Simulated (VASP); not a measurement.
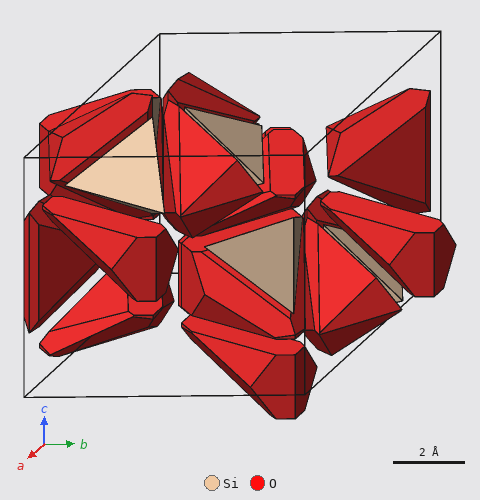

Computed Voronoi cells of the atoms in the unit cell of SiO2 (space group R32 (No. 155), a = 7.949 Å, b = 7.949 Å, c = 7.856 Å, α = 90.00°, β = 90.00°, γ = 120.00°), coloured by the element inside, shrunk a little to part them. Source: the geometry relaxed with VASP Kohn-Sham DFT of a periodic cell, r2SCAN, VASP PAW PBE potentials, recommended in VASP.

```tsv
site	Wyckoff	x	y	z
Si	9e	0.7843	0.7843	0.5000
O1	9d	0.0003	0.3333	0.3333
O2	9e	0.1906	0.1906	0.5000
```

Rank the elements by the mean volume of their Voronoi cells.

Answer. O: 20.2 Å³ per atom, 85 % of the volume; Si: 7.3 Å³ per atom, 15 % of the volume. The partition uses no radii, so it reflects positions alone and not ionic sizes.

The r2SCAN cell relaxation behind this (9 atoms in its input) took 3.8 min (wall time) on 4 MPI ranks of Intel Xeon Platinum 8259CL (Skylake/Cascade Lake). Launch command: `mpirun -np 4 vasp_std > vasp.out`. The host was shared with other jobs.
